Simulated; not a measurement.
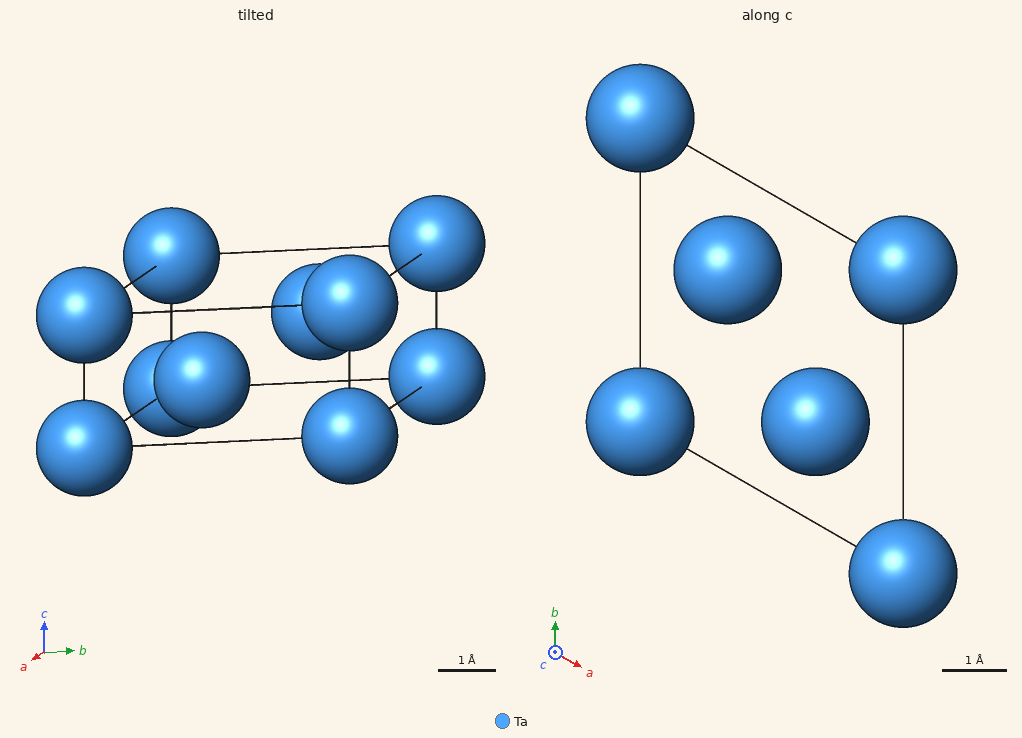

Structure drawing (spheres-only), viewed slightly off an axis and along the c axis. The lines enclose the conventional unit cell; boundary atoms appear with their images.

Ta, space group R-3m (No. 166), a = 4.80 Å, b = 4.80 Å, c = 2.42 Å, α = 90.00°, β = 90.00°, γ = 120.00°.

Results below were computed with DFT PBE, scalar-relativistic, plane waves, PAW; the settings were a 420 eV plane-wave basis, k-points about 0.17 Å⁻¹ apart, Gaussian smearing of 0.1 eV, no spin polarisation.

### Is it conducting or gapped at this level?

No gap: in this calculation bands cross the Fermi level.

### Give the pressure and its sign.

The computed pressure is 39.1 GPa (compressed: it would expand).

The initial geometry was a structure as deposited in the Crystallography Open Database. The cell was then strained or its atoms displaced on purpose. A calculation with the program used it as input.

At this level of theory the cell isn't at rest (compressed, at 39 GPa), so its distances can differ from those at equilibrium, the more so the softer the solid.

Timing: the PBE single point behind this needed 6.8 s of wall time on one thread (processor not recorded). Launch command: `dft run input.yaml --threads 1 --pin off --max-ram 1331MiB --backend cpu --events-out ev --progress --plain --runs-dir out`. The program was a development build.
